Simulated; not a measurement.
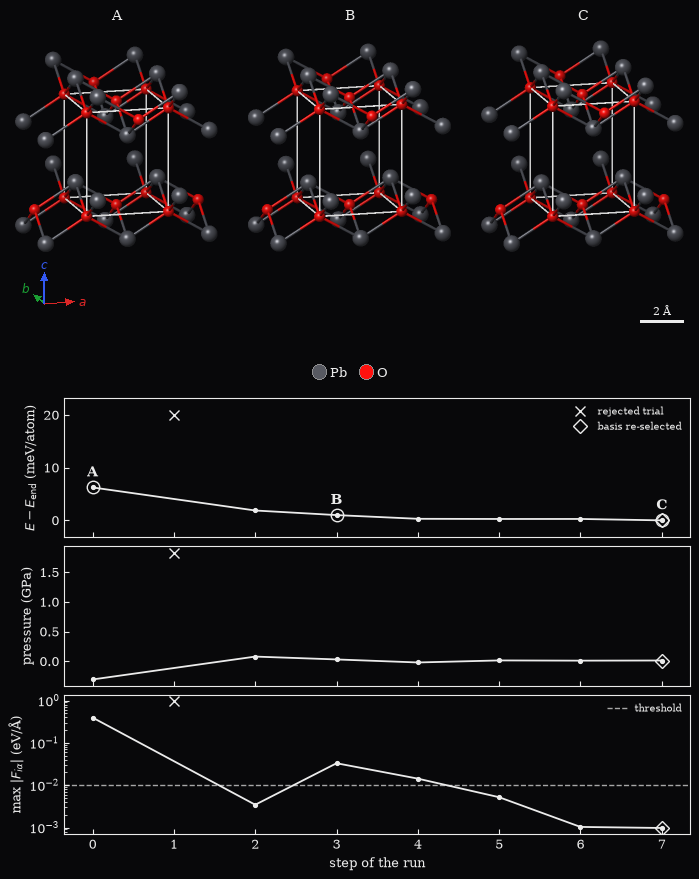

Frames of a relaxation of a crystal of PbO (set up in P4/nmm), marked on the history of the run. The picture is a ball-and-stick view of the cell of the calculation, seen slightly off an axis.

The run lets cell and atoms move.

Computed with Kohn-Sham DFT of a periodic cell, r2SCAN, built-in PAW.

Input
```yaml
crystal:
  lattice:
    - [3.99, 0.0, 0.0]
    - [0.0, 3.99, 0.0]
    - [0.0, 0.0, 5.01]
  atoms:
    - { symbol: Pb, position: [0.5, 0.0, 0.76] }
    - { symbol: Pb, position: [0.0, 0.5, 0.24] }
    - { symbol: O, position: [0.5, 0.5, 0.0] }
    - { symbol: O, position: [0.0, 0.0, 0.0] }
hamiltonian:
  xc: r2scan
  pseudopotentials: { kind: paw }
kpoints:
  mp_grid: { grid: [7, 7, 6] }
scf:
  occupations: { method: fermi_dirac, width: 0.05 }
output:
  forces: true
  stress: true
  eigenvalues: true
relax:
  f_tol: 0.01
  max_steps: 40
  cell: { stress_tol: 0.05 }
```

Run as
```bash
dft run input.yaml --threads 2 --pin off --max-ram 5632MiB --backend cpu --events-out ev --progress --plain --runs-dir out
```

Q: What happens along the run?

A: The largest moves relative to the cell, 0.090 Å, are those of Pb atoms. O stays in place. The volume changes by +6.1 %, with a = b 3.990 → 3.987 Å (−0.1 %), c 5.010 → 5.325 Å (+6.3 %). Some distances before and after: O–Pb 2.329 → 2.321 Å. The space group stays P4/nmm (No. 129). After 5 accepted moves (7 points after the start) the energy has fallen by 6.2 meV per atom. The largest force component goes from 0.39 to 0.00097 eV/Å. The pressure goes from −0.31 to 0.01 GPa. The line search rejected the trial step at point 1 of the run, counted from 0. At 1 point the geometry stayed and the basis and grid were re-selected for the new cell (energy shift of 0.3 meV per atom at most each time). At step 1 the optimiser overshot: the energy rose above the start, and later steps came back. Cost: 86 s on 2 threads of Arm Neoverse N1 (shared host), peak memory 0.57 GiB. Energy changes below include the shifts from bases selected anew. From step 0 to 3: Pb atoms move most (0.07 Å), volume +4.1 %, energy −5.2 meV per atom. From step 3 to 7: Pb atoms move most (0.02 Å), volume +1.9 %, energy −1.0 meV per atom.

```tsv
step	E − E(0), meV/atom	largest force component, eV/Å	pressure, GPa	volume, Å³/atom	note
0	0.00	0.3945	-0.31	19.940	
1	13.81	0.9668	1.83	21.399	rejected
2	-4.37	0.0034	0.08	20.491	
3	-5.25	0.0330	0.03	20.764	
4	-5.95	0.0143	-0.02	21.126	
5	-5.98	0.0052	0.02	21.126	
6	-5.98	0.0010	0.01	21.165	
7	-6.25	0.0010	0.01	21.165	same geometry, new basis
```

Limits of the set-up: without a dispersion correction the spacing of layers or molecules that only dispersion holds together is unreliable.
